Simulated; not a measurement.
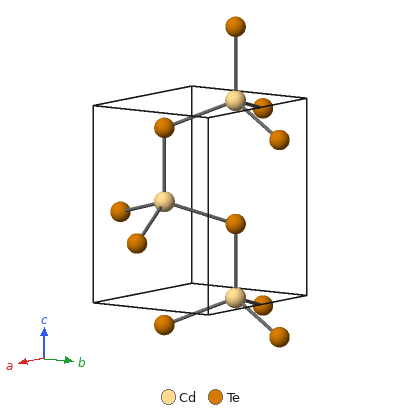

CdTe, space group P6_3mc (No. 186), a = 4.634 Å, b = 4.634 Å, c = 7.596 Å, α = 90.00°, β = 90.00°, γ = 120.00°

```tsv
site	Wyckoff	x	y	z
Cd	2b	0.3333	0.6667	0.0003
Te	2b	0.3333	0.6667	0.3747
```

The structure is a calculation's input; it may be strained or unrelaxed.

How is the cell volume shared among the sites in a plain Voronoi partition?

```tsv
site	faces above 1 % of the sphere	volume (Å³)	solid angle by neighbour (%)
Cd	11	35.32	Te 92 Cd 8
Te	11	35.32	Cd 92 Te 8
```

Weighted by multiplicity the volumes add up to the cell volume, 141.3 Å³.

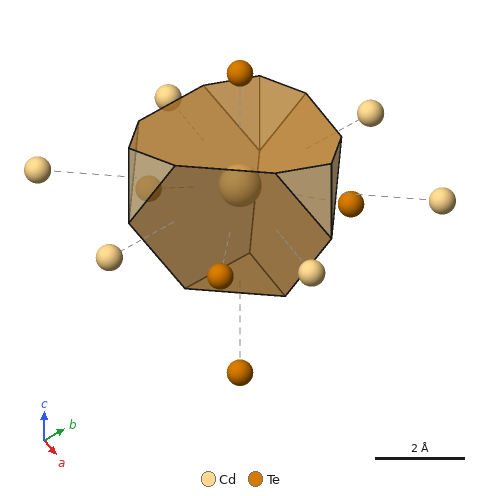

The computed Voronoi cell of Cd, with the neighbours that bound it.

The PBE single point behind this (4 atoms in its input) needed 3.3 s of wall time on 4 threads of Arm Neoverse N1, with a peak memory of 0.44 GiB. The host was shared with other jobs. The program was a development build.
